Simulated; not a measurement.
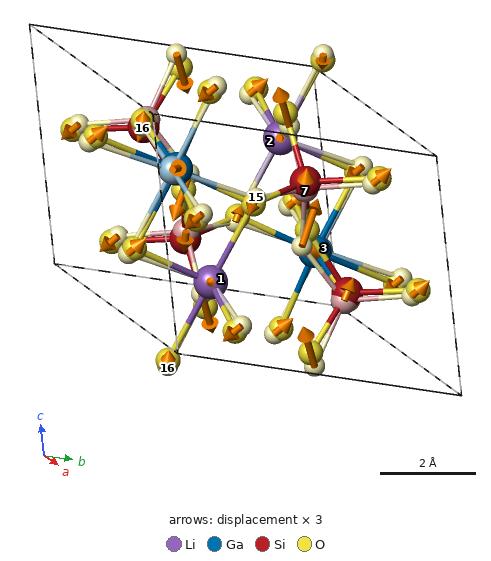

This is a relaxation of a crystal of LiGaSi$_{2}$O$_{6}$ (set up in C2/c). The starting structure is drawn faded, the final one solid; orange arrows show the displacements, 3 times their true length.

Style: ball-and-stick. Shown: the cell of the calculation, slightly off an axis.

Level of theory: DFT, PBE, plane-wave PAW, default files, scalar-relativistic. (plane-wave cutoff 420 eV; k-point mesh 3 × 3 × 4; occupations fermi dirac; smearing width 0.02 eV; no spin polarisation; atoms relaxed in a fixed cell; force threshold 0.02 eV/Å; at most 60 steps)

Atoms of which element are displaced furthest, and by how much?

Oxygen: up to 0.40 Å, against 0.22 Å for gallium.

What did the optimiser do to the structure, and how much energy did it gain?

The largest moves, 0.40 Å, are those of O atoms. Largest moves by element: O 0.40 Å, Ga 0.22 Å, Si 0.18 Å, Li 0.05 Å. The cell stays as it was. Near-neighbour distances that change, for instance: Ga–O 2.083 → 1.930 Å, Li–O 2.084 → 1.967 Å, Ga–O 2.083 → 2.197 Å, O–Si 1.563 → 1.657 Å. Among the angles between lasting bonds that change: O–Ga–O 180.0° → 166.6°, Ga–O–Si 149.2° → 135.8°, O–Ga–O 90.0° → 102.7°. The space group stays C2/c (No. 15). The energy falls by 3.201 eV per cell of the calculation in 10 accepted moves (11 points after the start). The largest force component goes from 5.2 to 0.01 eV/Å. 1 step only repeated the SCF at the same geometry. Cost: 21 s on 4 threads of Intel(R) Xeon(R) 6975P-C (Granite Rapids), on a shared host, peak memory 0.85 GiB.
